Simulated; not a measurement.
**Geometry relaxation, with input and output: VO$_{2}$ (part 2 of 2)**

The same run, continued: VO$_{2}$ (P2₁/c, 6 atoms in the cell); DFT PBEsol, scalar-relativistic, plane waves, PAW, spin-polarised; cutoff 420 eV, 8×8×12 k-mesh, Gaussian smearing of 0.1 eV, collinear spins. The structure derives from a Materials Project entry. It belongs to a series of runs on one base structure; here: shear of c along a, cell held, atoms relaxed: +3.0 %.

Geometry of the input (Å; fractional positions):
```
4.5361  0.0000  0.0000
0.0000  4.5361  0.0000
0.0841  0.0000  2.8019
V  0.0000  0.0000  0.0000
V  0.5000  0.5000  0.5000
O  0.2988  0.2990  0.0024
O  0.7012  0.7010  -0.0024
O  0.7988  0.2010  0.5024
O  0.2012  0.7990  0.4976
```

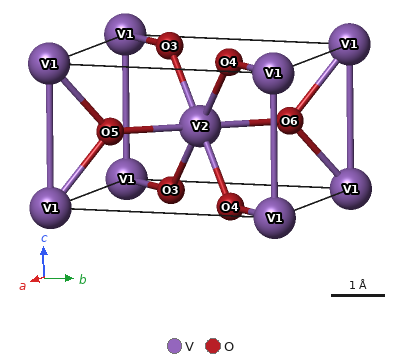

Figure 1. The geometry at step 1 of the log (ball-and-stick view of the cell of the calculation, seen slightly off an axis; atoms are numbered from 1 in the order of the input).

### The program's output, continued
```
relax step   1: F+E_penalty+E_count = -8018.30344187 eV  Δ(F+E_penalty+E_count) = +0.000e0 eV  max|allowed force component| = 6.873e-2 eV/Å  Δτ_max = 0.0000 Å  (12 SCF iters, dr2 threshold 1.60e-6 eV, accepted)
Initial density: handed on by an earlier stage of this run
Starting moments: Σ|m| = 1.74 μB on 2 of 6 sites; this step starts from the density that it was given
Initial wavefunctions: those handed on with the density
iter 1 solved again at ethr=2.91e-8 eV; its pass at ethr=3.10e-3 eV (dr2=1.45e-5 eV) is discarded
SCF iter   1: F=—  HF=-8018.303870 eV  |F-HF|=—  |Δ(HF+E_count)|=         —  Δρ=1.57e-4 (↑1.23e-4 ↓1.57e-4)  dr2=1.53e-5  dr2_m=3.99e-6  M=-1.976 μB ∫|m|=2.315 μB  β_m=0.65  ethr=2.91e-8  ⟨swp⟩=2.0  Hψ=48106  notcnv=0
preconditioner: auto → Kerker (q_TF=auto, 2.411 Å⁻¹)  [metal: Δε(μ)=0.004 eV  Ē_g=9.579 eV  σ=0.100 eV  W_gap=0.02  n_scr=10 (ndim 8)  ℏωp=28.5 eV  f_vac=0.020  D(μ)=3.01/eV (n_scr^D=30)]
spin=Collinear: Kerker preconditioning applied to the charge; magnetization (m = ρ↑ − ρ↓) channel mixes plain (no charge-response kernel on spin).
SCF iter   2: F=—  HF=-8018.303866 eV  |F-HF|=—  |Δ(HF+E_count)|=   3.98e-6  Δρ=6.53e-5 (↑5.82e-5 ↓6.53e-5)  dr2=3.84e-6  dr2_m=6.50e-7  M=-1.976 μB ∫|m|=2.315 μB  β_m=0.65  ethr=2.91e-8  ⟨swp⟩=1.5  Hψ=20449  notcnv=0
SCF iter   3: F=—  HF=-8018.303865 eV  |F-HF|=—  |Δ(HF+E_count)|=   4.54e-7  Δρ=1.04e-5 (↑1.04e-5 ↓9.76e-6)  dr2=1.54e-7  dr2_m=1.96e-9  M=-1.976 μB ∫|m|=2.315 μB  β_m=0.76  ethr=7.68e-9  ⟨swp⟩=2.7  Hψ=28251  notcnv=0
SCF iter   4: F=-8018.303865 eV  HF=-8018.303865 eV  |F-HF|=4.84e-8  |Δ(HF+E_count)|=   3.18e-8  Δρ=5.98e-6 (↑4.98e-6 ↓5.98e-6)  dr2=6.56e-8  dr2_m=9.89e-10  M=-1.976 μB ∫|m|=2.315 μB  ethr=3.09e-10  ⟨swp⟩=7.5  Hψ=96976  notcnv=0
SCF 2 converged in 4 iterations: F = -8018.303865 eV  dr2 = 6.56e-8
relax step   2: F+E_penalty+E_count = -8018.30386508 eV  Δ(F+E_penalty+E_count) = -4.232e-4 eV  max|allowed force component| = 5.070e-2 eV/Å  Δτ_max = 0.0018 Å  (4 SCF iters, dr2 threshold 2.95e-7 eV, accepted)
SCF iter   1: F=—  HF=-8018.304404 eV  |F-HF|=—  |Δ(HF+E_count)|=         —  Δρ=4.41e-4 (↑3.45e-4 ↓4.41e-4)  dr2=1.20e-4  dr2_m=3.17e-5  M=-1.976 μB ∫|m|=2.314 μB  β_m=0.65  ethr=2.41e-6  ⟨swp⟩=2.0  Hψ=32487  notcnv=0
preconditioner: auto → Kerker (q_TF=auto, 2.411 Å⁻¹)  [metal: Δε(μ)=0.008 eV  Ē_g=9.578 eV  σ=0.100 eV  W_gap=0.05  n_scr=10 (ndim 8)  ℏωp=28.5 eV  f_vac=0.020  D(μ)=3.02/eV (n_scr^D=30)]
spin=Collinear: Kerker preconditioning applied to the charge; magnetization (m = ρ↑ − ρ↓) channel mixes plain (no charge-response kernel on spin).
SCF iter   2: F=—  HF=-8018.304375 eV  |F-HF|=—  |Δ(HF+E_count)|=   2.97e-5  Δρ=1.84e-4 (↑1.64e-4 ↓1.84e-4)  dr2=3.10e-5  dr2_m=5.17e-6  M=-1.976 μB ∫|m|=2.314 μB  β_m=0.65  ethr=2.41e-7  ⟨swp⟩=1.0  Hψ=20000  notcnv=0
SCF iter   3: F=—  HF=-8018.304370 eV  |F-HF|=—  |Δ(HF+E_count)|=   4.87e-6  Δρ=2.88e-5 (↑2.88e-5 ↓2.69e-5)  dr2=1.09e-6  dr2_m=1.28e-8  M=-1.976 μB ∫|m|=2.314 μB  β_m=0.78  ethr=6.21e-8  ⟨swp⟩=2.6  Hψ=27500  notcnv=0
SCF iter   4: F=—  HF=-8018.304370 eV  |F-HF|=—  |Δ(HF+E_count)|=   1.46e-7  Δρ=9.32e-6 (↑7.68e-6 ↓9.32e-6)  dr2=1.19e-7  dr2_m=4.12e-9  M=-1.976 μB ∫|m|=2.314 μB  β_m=0.82  ethr=2.18e-9  ⟨swp⟩=2.3  Hψ=26579  notcnv=0
SCF iter   5: F=-8018.304370 eV  HF=-8018.304370 eV  |F-HF|=2.37e-8  |Δ(HF+E_count)|=   7.42e-8  Δρ=6.21e-6 (↑4.19e-6 ↓6.21e-6)  dr2=3.77e-8  dr2_m=1.25e-9  M=-1.976 μB ∫|m|=2.314 μB  ethr=2.38e-10  ⟨swp⟩=8.3  Hψ=94567  notcnv=0
SCF 3 converged in 5 iterations: F = -8018.304370 eV  dr2 = 3.77e-8
relax step   3: F+E_penalty+E_count = -8018.30436993 eV  Δ(F+E_penalty+E_count) = -5.048e-4 eV  max|allowed force component| = 7.592e-4 eV/Å  Δτ_max = 0.0051 Å  (5 SCF iters, dr2 threshold 1.61e-7 eV, accepted)
iter 1 solved again at ethr=2.84e-11 eV; its pass at ethr=3.10e-3 eV (dr2=1.42e-8 eV) is discarded
SCF iter   1: F=—  HF=-8018.304370 eV  |F-HF|=—  |Δ(HF+E_count)|=         —  Δρ=4.21e-6 (↑2.94e-6 ↓4.21e-6)  dr2=1.42e-8  dr2_m=9.23e-10  M=-1.976 μB ∫|m|=2.314 μB  β_m=0.65  ethr=2.84e-11  ⟨swp⟩=1.0  Hψ=44000  notcnv=0
preconditioner: auto → Kerker (q_TF=auto, 2.411 Å⁻¹)  [metal: Δε(μ)=0.008 eV  Ē_g=9.579 eV  σ=0.100 eV  W_gap=0.04  n_scr=10 (ndim 8)  ℏωp=28.5 eV  f_vac=0.020  D(μ)=3.02/eV (n_scr^D=30)]
spin=Collinear: Kerker preconditioning applied to the charge; magnetization (m = ρ↑ − ρ↓) channel mixes plain (no charge-response kernel on spin).
SCF iter   2: F=-8018.304370 eV  HF=-8018.304370 eV  |F-HF|=5.93e-10  |Δ(HF+E_count)|=   9.40e-9  Δρ=2.41e-6 (↑1.46e-6 ↓2.41e-6)  dr2=4.99e-9  dr2_m=2.81e-10  M=-1.976 μB ∫|m|=2.314 μB  ethr=2.84e-11  ⟨swp⟩=4.5  Hψ=83509  notcnv=0
SCF 4 converged in 2 iterations: F = -8018.304370 eV  dr2 = 4.99e-9
relax step   4: F+E_penalty+E_count = -8018.30436995 eV  Δ(F+E_penalty+E_count) = -2.028e-8 eV  max|allowed force component| = 7.572e-4 eV/Å  Δτ_max = 0.0000 Å  (2 SCF iters, accepted)
SCF converged after 2 iterations
Magnetization: -1.9760 μB (24.0120 up, 25.9880 down)
Absolute magnetization: 2.3147 μB (∫|ρ↑−ρ↓|, with the PAW one-centre terms)
Spin contamination: 0.0314 ħ² per cell (⟨S²⟩ above its minimum at these occupations)
Per-site moments (μB) at R_I (Å): [(-0.790816004673804, 0.7814103247570785), (-0.7908160046738043, 0.7814103247570786), (0.03616183870563514, 0.7814103247570786), (0.03616183870563513, 0.7814103247570786), (0.03616183870563498, 0.7814103247570786), (0.03616183870563504, 0.7814103247570785)]
Free energy (F): -8018.304370 eV
Harris-Foulkes:  -8018.304370 eV  (|F-HF|=5.93e-10)
Internal energy: -8018.289275 eV  (E = F + TS)
E sigma→0 (E₀):  -8018.296822 eV
Entropy (-TS):   -0.015095 eV (-2.516 meV/atom)
Fermi energy:    11.362128 eV
--- Per-component energies (eV) ---
  E_band       = -430.477545
  E_kinetic    = 1369.816842
  E_local      = -3519.617582  (includes V_loc(G=0)·N_el)
  E_nonlocal   = 96.462810
  E_hartree    = 1426.589126
  E_xc         = -549.908274
  E_vxc        = -703.166283  (∫ρ·V_xc dr)
  E_paw        = -2776.190845  (= ΣΔE_a)
  E_vpaw       = -527.161251  (= ΣTr[D̂ρ^β])
  E_aug_tail   = 0.010327  (compensation charges beyond the density's cutoff)
  E_ewald      = -4065.892188
  E_core_change = 0.440510  (= ΣΔE_core)
  E_smearing   = -0.015095  (= −TS)
  E_closure    = 0.000000  (closes the sum)
  Σ components = -8018.304370   (vs F -8018.304370, Δ=0.00e0)
--- Forces (eV/Å), atoms counted from 1 ---
  atom   1  V      0.00000000     0.00000000     0.00000000
  atom   2  V      0.00000000     0.00000000     0.00000000
  atom   3  O     -0.00030203    -0.00075725     0.00006963
  atom   4  O      0.00030203     0.00075725    -0.00006963
  atom   5  O     -0.00030203     0.00075725     0.00006963
  atom   6  O      0.00030203    -0.00075725    -0.00006963
  max |Σ_I F_I| component: 0.00e0 eV/Å
--- Stress (GPa, compression-positive) ---
       -0.032014       0.000000      -4.051799
        0.000000       0.098791       0.000000
       -4.051806       0.000000       0.101933
  P = ⅓ Tr σ = 0.0562 GPa (0.562 kbar)
--- Band table (eV; the first three rows and the last of 500) ---
  k-point 0 ↑: bands = ["-53.4038", "-53.3925", "-27.3916", "-27.3882", "-27.3130", "-27.2828", "-27.2670", "-27.2640", "-8.8711", "-7.3634", "-6.8218", "-6.8207", "3.4927", "4.1257", "4.3584", "5.9664", "5.9710", "6.7445", "6.7481", "7.7974", "9.1103", "9.2481", "9.2958", "9.7702", "11.3803", "11.4220", "12.0724", "12.2028", "12.2059", "13.9958", "14.3104", "15.9966"]
  k-point 1 ↑: bands = ["-53.4007", "-53.3898", "-27.3877", "-27.3828", "-27.3368", "-27.3044", "-27.2705", "-27.2657", "-8.7919", "-7.3232", "-6.8471", "-6.8456", "3.6026", "4.2051", "4.4483", "5.7460", "5.7504", "7.0047", "7.0065", "7.5263", "8.7725", "9.0929", "9.1153", "9.7452", "11.5307", "11.6040", "12.0193", "12.2860", "12.2885", "14.1156", "14.2567", "15.8982"]
  k-point 2 ↑: bands = ["-53.3924", "-53.3826", "-27.4125", "-27.4024", "-27.3659", "-27.3538", "-27.2640", "-27.2614", "-8.5671", "-7.2194", "-6.9170", "-6.9132", "3.9105", "4.4217", "4.7150", "5.4473", "5.4511", "6.8804", "7.4119", "7.4159", "7.9925", "8.6699", "8.6800", "9.6243", "11.7696", "11.9135", "12.0542", "12.5073", "12.5084", "14.0975", "14.4054", "15.7073"]
  k-point 249 ↓: bands = ["-54.4052", "-54.4052", "-28.7029", "-28.7029", "-28.3398", "-28.3398", "-28.2796", "-28.2796", "-7.2953", "-7.2953", "-7.0253", "-7.0253", "4.4379", "4.4379", "4.5247", "4.5247", "5.7733", "5.7733", "6.3486", "6.3486", "8.2106", "8.2106", "9.0152", "9.0152", "11.4293", "11.4293", "11.7957", "11.7957", "12.0114", "12.0114", "14.9838", "14.9838"]
--- Relaxed structure (4 steps of the walk, 4 accepted, 0 SCFs on fresh bases) ---
  F+E_penalty+E_count = -8018.30436995 eV   max|allowed force component| = 7.572e-4 eV/Å
  atoms:
    - { symbol: V, position: [9.56059846190815e-22, -3.9835826942152e-21, -5.159328634680486e-20] }
    - { symbol: V, position: [0.5000000000000001, 0.5, 0.5] }
    - { symbol: O, position: [0.29864476900186376, 0.2992434988916212, 0.004811699256976953] }
    - { symbol: O, position: [0.7013552309981362, 0.700756501108379, -0.004811699256976953] }
    - { symbol: O, position: [0.7986447690018639, 0.2007565011083789, 0.504811699256977] }
    - { symbol: O, position: [0.20135523099813624, 0.7992434988916212, 0.49518830074302306] }
--- Löwdin populations: 6 sites ---
  site symbol       q [e]    m [muB]
     0      V     11.6810    -1.0745
     1      V     11.6810    -1.0745
     2      O      6.6173     0.0474
     3      O      6.6173     0.0474
     4      O      6.6173     0.0474
     5      O      6.6173     0.0474
  spilling = 0.003374 (of n_electrons = 50.000000)
```

### Trajectory as extended XYZ (Å, eV, eV/Å), 4 frames, from step=1 to step=4
```
6
Lattice="4.5361 0.0000 0.0000 0.0000 4.5361 0.0000 0.0841 0.0000 2.8019" Properties=species:S:1:pos:R:3:forces:R:3 step=1 energy=-8018.30344
V     0.0000    0.0000    0.0000    0.0000   0.0000   0.0000
V     2.3101    2.2681    1.4010    0.0000   0.0000   0.0000
O     1.3558    1.3564    0.0067   -0.0005   0.0002   0.0687
O     3.1803    3.1798   -0.0067    0.0005  -0.0002  -0.0687
O     3.6659    0.9117    1.4077   -0.0005  -0.0002   0.0687
O     0.9543    3.6244    1.3942    0.0005   0.0002  -0.0687
6
Lattice="4.5361 0.0000 0.0000 0.0000 4.5361 0.0000 0.0841 0.0000 2.8019" Properties=species:S:1:pos:R:3:forces:R:3 step=2 energy=-8018.30386
V     0.0000    0.0000    0.0000    0.0000   0.0000   0.0000
V     2.3101    2.2681    1.4010    0.0000   0.0000   0.0000
O     1.3556    1.3566    0.0085    0.0000   0.0003   0.0507
O     3.1806    3.1795   -0.0085    0.0000  -0.0003  -0.0507
O     3.6657    0.9114    1.4095    0.0000  -0.0003   0.0507
O     0.9545    3.6247    1.3925    0.0000   0.0003  -0.0507
6
Lattice="4.5361 0.0000 0.0000 0.0000 4.5361 0.0000 0.0841 0.0000 2.8019" Properties=species:S:1:pos:R:3:forces:R:3 step=3 energy=-8018.30437
V     0.0000    0.0000    0.0000    0.0000   0.0000   0.0000
V     2.3101    2.2681    1.4010    0.0000   0.0000   0.0000
O     1.3551    1.3574    0.0135   -0.0003  -0.0008   0.0001
O     3.1810    3.1787   -0.0135    0.0003   0.0008  -0.0001
O     3.6652    0.9107    1.4144   -0.0003   0.0008   0.0001
O     0.9550    3.6255    1.3875    0.0003  -0.0008  -0.0001
6
Lattice="4.5361 0.0000 0.0000 0.0000 4.5361 0.0000 0.0841 0.0000 2.8019" Properties=species:S:1:pos:R:3:forces:R:3 step=4 energy=-8018.30437
V     0.0000    0.0000    0.0000    0.0000   0.0000   0.0000
V     2.3101    2.2681    1.4010    0.0000   0.0000   0.0000
O     1.3551    1.3574    0.0135   -0.0003  -0.0008   0.0001
O     3.1810    3.1787   -0.0135    0.0003   0.0008  -0.0001
O     3.6652    0.9107    1.4144   -0.0003   0.0008   0.0001
O     0.9550    3.6255    1.3875    0.0003  -0.0008  -0.0001
```

### Results in brief

| quantity | value |
| --- | --- |
| outcome | converged |
| space group (tolerance 0.01 Å) | P2₁/c (14) |
| electrons treated | 50 |
| free energy | −8018.3044 eV |
| Fermi energy | 11.362 eV |
| gap on the k-point mesh | none (metallic) |
| net moment of the cell | −1.98 μB |
| integrated absolute moment | 2.31 μB |
| pressure | 0.06 GPa |
| final volume | 57.65 Å³ |
| largest force (length of the vector) at the end | 0.001 eV/Å |
| final cell | a = 4.536 Å, b = 4.536 Å, c = 2.803 Å, α = 90.00°, β = 88.28°, γ = 90.00° |
| hardware | 1 thread of AMD EPYC (Zen 5), 16 GiB of memory available, shared host |
| wall time | 71 s |
| peak memory | 0.94 GiB |

Warnings of the run: the SCF threshold is looser than advised for the printed stress.
